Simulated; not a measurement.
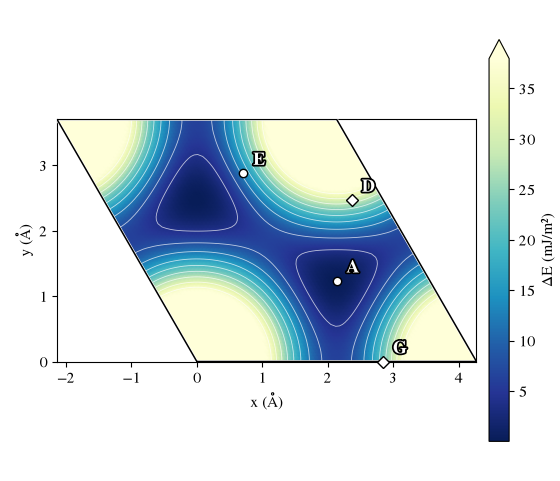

A bilayer of two BiTeBr sheets (1T type), the upper one turned upside down (mirrored in its plane) (6 atoms in the cell). The upper layer of a bilayer is slid over the lower one; relaxed at each slide: nothing; the origin of the map has Te6 above Te3; the distance between the facing planes is held at 3.73 Å. Places are given modulo a cell vector. The map is drawn in real space over the plane of the slide. The scan uses a 9 × 9 grid; 12 points were computed and 69 follow by symmetry. All energies are given in mJ/m² relative to the lowest grid point. At a held distance the lowest stacking need not be the one that binds best once the distance relaxes. The calculation used DFT PBE+D3(BJ), scalar-relativistic, plane waves, PAW. Settings: cutoff 420 eV, k-mesh 6×6×1, gaussian smearing 0.05 eV, no spin polarisation.

In the figure: a smooth colour map with a few white contour lines, the outline of one cell of the plane, one colour for all values above the top of the scale, lettered points. Between grid points the surface is interpolated.

Question: What kind of point is each of A, D, E, G: minimum, saddle, maximum or slope?

Answer: A: minimum; D: on a slope; E: on a slope; G: on a slope. (In these two coordinates alone; a stationary point may lie a little off the grid point.)

Question: Rank the lettered points by energy, lowest first.

Answer: A (0.0 mJ/m²), E (13.2 mJ/m²), G (22.4 mJ/m²), D (29.9 mJ/m²).

Run time: the run behind this (6 atoms in its input) took 3 min on one thread of Intel Xeon 6975P-C (Granite Rapids). The command was `dft run input.yaml --threads 1 --pin off --max-ram 3072MiB --backend cpu --events-out ev --progress --plain --runs-dir out`. The host was shared, and the program was a development build.
